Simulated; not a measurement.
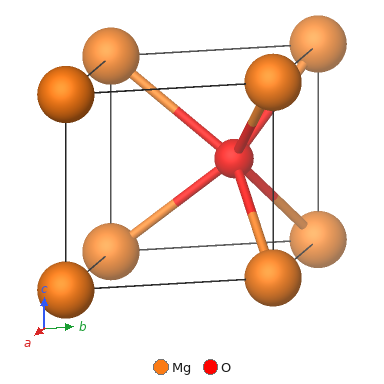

System: MgO, space group P-6m2 (No. 187). The picture shows the conventional cell.

Starting cell:
```cif
data_structure
_symmetry_space_group_name_H-M 'P 1'
_symmetry_Int_Tables_number 1
_cell_length_a 2.9380
_cell_length_b 2.9380
_cell_length_c 2.6797
_cell_angle_alpha 90.000
_cell_angle_beta 90.000
_cell_angle_gamma 120.000
_cell_volume 20.03
loop_
_atom_site_label
_atom_site_type_symbol
_atom_site_fract_x
_atom_site_fract_y
_atom_site_fract_z
_atom_site_occupancy
Mg1 Mg 0.00000 0.00000 0.00000 1
O1 O 0.33333 0.66667 0.50000 1
```

How it was computed, with an electronic-structure code: all-electron LAPW DFT, no spin polarisation; energies at scaled volumes of the given cell, shape and fractions fixed, counted from the fit's minimum, third-order Birch-Murnaghan fit. Level: PBE.

- k mesh: 10×10×10
- occupations: Fermi–Dirac
- smearing width: 0.05 eV
- potentials: all electron LAPW, scalar relativistic
- program settings: basis error eV/atom 0.0005

Describe the result: the energy and pressure against volume. The volume takes the values 9.41, 9.62, 9.82, 10.02, 10.22, 10.42, 10.62 Å³/atom.

A third-order Birch–Murnaghan fit gives V0 = 10.02 Å³/atom, B0 = 138 GPa and B′ = 4.1. The energy is 17.36 meV/atom at volume 9.41 Å³/atom and 13.91 meV/atom at 10.62 Å³/atom; the lowest computed point is at volume 10.02 Å³/atom (0.00 meV/atom), in a single well. The pressure falls from 9.72 GPa at volume 9.41 Å³/atom to −7.09 GPa at 10.62 Å³/atom, and changes sign near 10.02 Å³/atom.

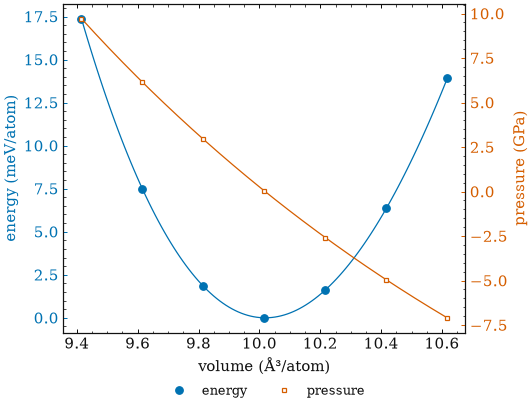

Limits of the calculation: the atomic fractions, and in a volume scan the shape, are frozen while scaling, which makes layered, chain and framework solids too stiff.

Run time: the PBE equation of state behind this (2 atoms in its input) needed 28 s of wall time on one thread of AMD EPYC 9R45 (Zen 5). The host was shared, so the time is rough. The program was a development build.
